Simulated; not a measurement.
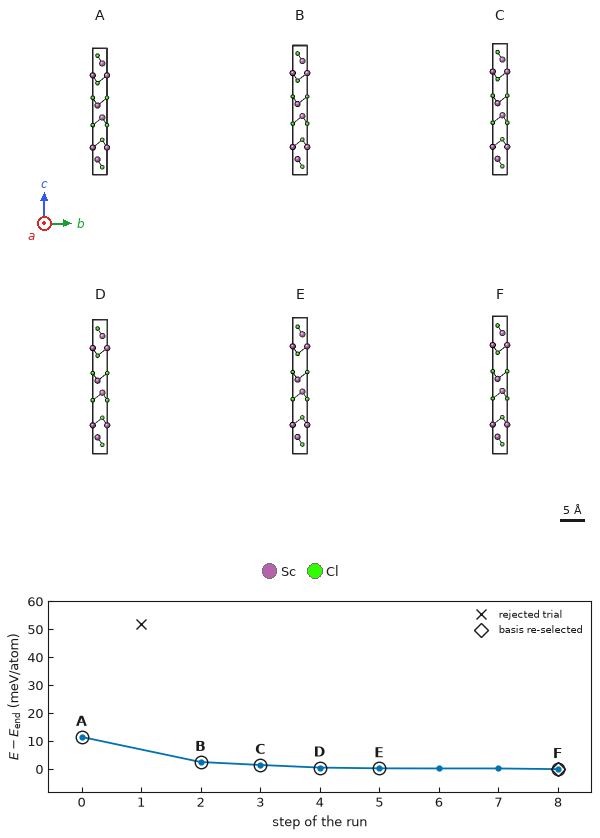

Frames of a relaxation of a crystal of ScCl (built on the database_166 type), marked on the history of the run. The picture is a ball-and-stick view of the conventional cell (3 times the calculation's cell), seen along the a axis. Lengths and directions refer to the drawn axes.

Case: structure reported for this formula (R-3m, No. 166).

Theory: DFT PBE, scalar-relativistic, plane waves, PAW. Settings: plane-wave cutoff 420 eV; k-point mesh 18 × 18 × 18; occupations gaussian; smearing width 0.1 eV; no spin polarisation; cell and atoms relaxed; force threshold 0.01 eV/Å; at most 80 steps.

What happens along the run?

Answer. After 6 accepted moves (8 points after the start) the energy has fallen by 11.5 meV per atom. Largest force component: 0.27 eV/Å at the start, 0.00095 eV/Å at the end. The pressure goes from 1.04 to 0.02 GPa. The line search rejected the trial step at point 1 of the run, counted from 0. The SCF was repeated once at an unchanged geometry on a basis and grid sized afresh for the cell, which shifted the energy by 0.3 meV per atom at most. The largest moves relative to the cell, 0.28 Å, are those of Cl atoms. By element the largest moves are Cl 0.28 Å, Sc 0.09 Å. The drawn cell changes as follows: a = b 3.473 → 3.523 Å (+1.4 %), c 26.710 → 29.072 Å (+8.8 %); the volume changes by +12.0 %. Some distances before and after: Sc–Sc 3.215 → 3.259 Å, Cl–Sc 2.593 → 2.588 Å. The space group stays R-3m (No. 166). Energy changes below include the shifts from bases selected anew. From step 0 to 2: Cl atoms move most (0.10 Å), volume +5.6 %, energy −9.0 meV per atom. From step 2 to 3: Cl atoms move most (0.05 Å), volume +1.4 %, energy −1.1 meV per atom. From step 3 to 4: Cl atoms move most (0.06 Å), volume +2.0 %, energy −0.9 meV per atom. From step 4 to 5: Cl atoms move most (0.04 Å), volume +1.6 %, energy −0.3 meV per atom. From step 5 to 8: Cl atoms move most (0.03 Å), volume +1.0 %, energy −0.3 meV per atom.

Cost: the PBE cell relaxation behind this (4 atoms in its input) took 11 min on one thread of Arm Neoverse V1, with a peak memory of 1.2 GiB. Command: `dft run input.yaml --threads 1 --pin off --max-ram 2560MiB --backend cpu --events-out ev --progress --plain --runs-dir out`. The host was shared, and the program was a development build.
